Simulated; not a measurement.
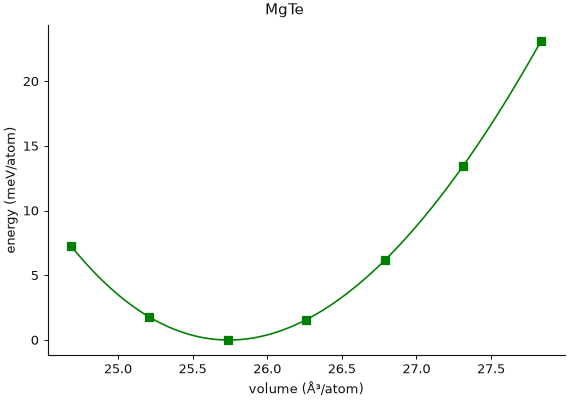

The plot gives the computed energy against volume for MgTe, space group Fm-3m (No. 225).

Cell as given: a = 4.204 Å, b = 4.204 Å, c = 4.204 Å, α = 60.00°, β = 60.00°, γ = 60.00°; 2 atoms.

How it was computed, with an electronic-structure code: all-electron LAPW DFT, no spin polarisation; energies at scaled volumes of the given cell, shape and fractions fixed, counted from the fit's minimum, third-order Birch-Murnaghan fit. Level: PBEsol.

- k mesh: 8×8×8
- occupations: Fermi–Dirac
- smearing width: 0.05 eV
- potentials: all electron LAPW, scalar relativistic
- program settings: basis error eV/atom 0.001

This calculation gives: equilibrium volume 25.74 Å³/atom and bulk modulus 49.9 GPa.

Now the level changes from PBEsol to LDA. How do these quantities change?

The equilibrium volume falls from 25.74 to 24.99 Å³/atom (−2.9 %) and the bulk modulus rises from 49.9 to 53.0 GPa (+6.2 %).

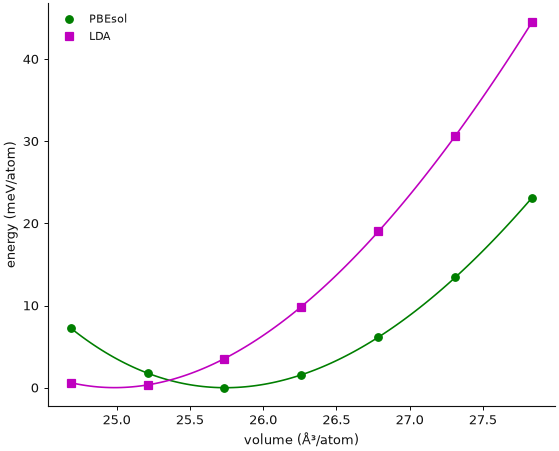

The two results together.

V0 and the bulk modulus come from third-order Birch–Murnaghan fits.

Wall-clock times with 2 atoms in the input: PBEsol equation of state, 20 s; LDA equation of state, 21 s. They ran on one thread of Intel Xeon 6975P-C (Granite Rapids). This isn't a like-for-like benchmark. The hosts were shared, and the program was a development build.
